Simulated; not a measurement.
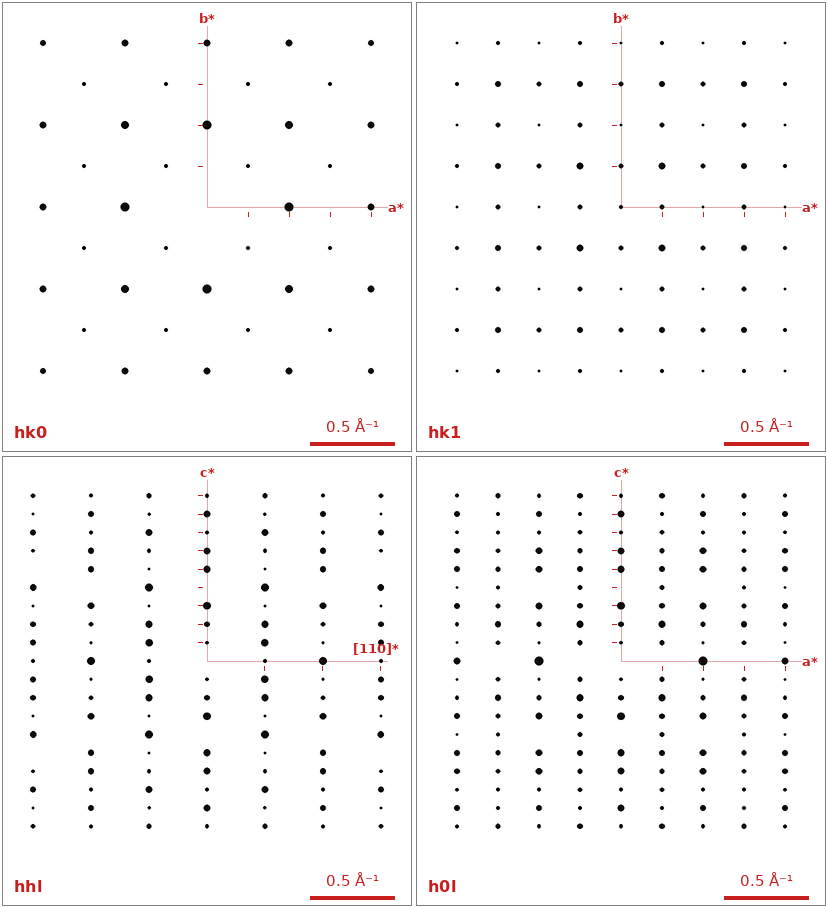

Four undistorted layers of reciprocal space, calculated for a single crystal (X-rays, kinematic |F|², B = 0.5 Å²). Tick marks count the reciprocal lattice steps of the conventional cell along each axis.

The compound is LaAgSO. Structure: the input geometry of an electronic-structure calculation (not necessarily at equilibrium).

### Read the reciprocal cell and give the direct cell.

a* = 0.247, b* = 0.247, c* = 0.111 Å⁻¹; the cell is tetragonal with a = 4.05 Å, c = 9.04 Å.

### Which reflection conditions do the layers show?

Reflections are present only under these conditions. hkl: no condition; hk0: h + k = 2n; h0l: no condition; hhl: no condition; h00: h = 2n; 00l: no condition. The lattice is primitive (P). A few very weak reflections are below the display threshold.

### Which space groups fit?

The intensities have Laue symmetry 4/mmm (the hk0 layer shows 4mm, hk1 shows 4mm). With these conditions only P4/nmm (No. 129) fits.

The run behind this (8 atoms in its input) took 3.9 s on 2 threads (processor not recorded). The program was a development build.
